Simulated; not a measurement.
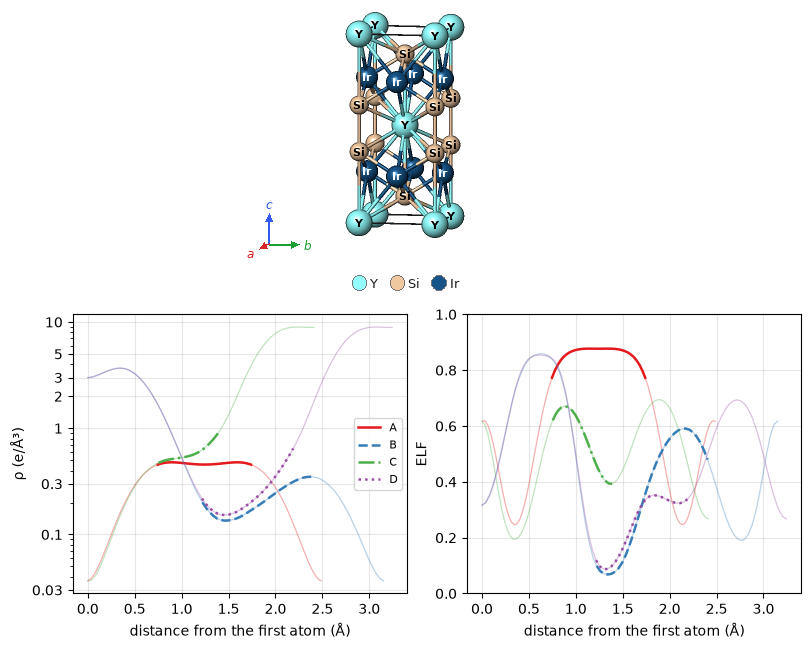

YSi₂Ir₂. Valence electron density and electron localisation function along straight lines between neighbouring atoms. Thin, pale parts lie inside the atomic spheres. The structure is drawn too.

Space group I4/mmm; changed on purpose from its base cell (volume × 1.03, shape and atoms relaxed); computed pressure about −5 GPa in this cell; computed without spin polarisation.

These are results of DFT r2SCAN, scalar-relativistic, plane waves, PAW, not measurements.

The density is the valence pseudo-density of a PAW calculation; it isn't the true density close to the nuclei.

Which curve belongs to which contact (Si–Ir, Si–Si, Y–Ir and Y–Si)? The first atom named is at distance zero.

Curve A: Si–Si (2.49 Å): ρ at the midpoint is about 0.46 e/Å³; the ELF peaks at about 0.90 between the atoms. Curve B: Y–Si (3.15 Å): ρ is about 0.14 e/Å³ halfway; the ELF peaks at about 0.60 in the valence shell of Si, 1.0 Å from its nucleus, and drops to about 0.05 between the two atoms (no localised pair shows between them). Curve C: Si–Ir (2.41 Å): ρ at the midpoint is about 0.61 e/Å³; the ELF peaks at about 0.65 in the valence shell of Si, 0.9 Å from its nucleus, and is about 0.45 at the midpoint. Curve D: Y–Ir (3.24 Å): the density is about 0.17 e/Å³ at the midpoint, with its minimum of 0.15 e/Å³ about 1.5 Å from Y; the ELF is about 0.25 at the midpoint (no localised pair shows between them).

A run of the r2SCAN fixed-volume relaxation behind this (5 atoms in its input) took 2.2 min of wall time on 2 threads of Arm Neoverse V2, with a peak memory of 1.1 GiB. Command: `dft run input.yaml --threads 2 --pin off --max-ram 5120MiB --backend cpu --events-out ev --progress --plain --runs-dir out`. The host was shared, and the program was a development build.
